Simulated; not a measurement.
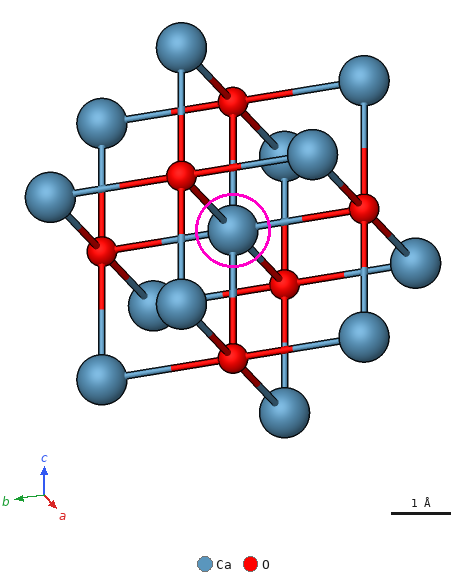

Perfect CaO. The picture is a ball-and-stick view of the atoms within 3.8 Å of one point, seen from a free direction.

The calculation used an electronic-structure code, DFT PBE, scalar-relativistic, plane waves, PAW. Set-up: plane-wave cutoff 420 eV; k-point mesh 2 × 2 × 2; occupations gaussian; smearing width 0.01 eV; mesh shifted by (0.5, 0.5, 0.5); no spin polarisation. The cell is small and the k-mesh coarse, so the numbers are rough. A uniform background neutralises the charged cell. The axes drawn are those of the host's conventional cell.

A calcium atom is replaced by potassium at the ringed place, in charge state −1. The supercell has 32 sites, and the atoms are relaxed at the host's cell.

> How do the neighbours respond?

In the host the Ca atom has 6 O at 2.42 Å; the K atom ends with 6 O at 2.56 Å. Of the host's atoms, an oxygen atom moves furthest from its site, by 0.14 Å.

The relaxed defect, seen from the same direction:

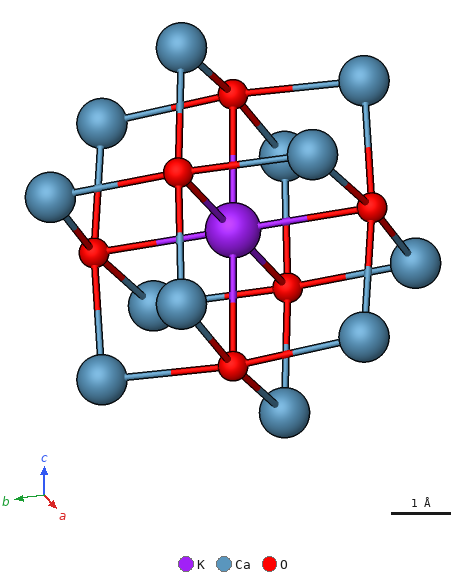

Wall-clock times with 32 atoms in the input, where recorded: PBE single point, 3.3 s on 4 threads of Arm Neoverse V2; PBE relaxation, 8.3 s on 4 threads of Intel Xeon Platinum 8488C (Sapphire Rapids). This isn't a like-for-like benchmark. The machines were shared, so the times are rough. The program was a development build.
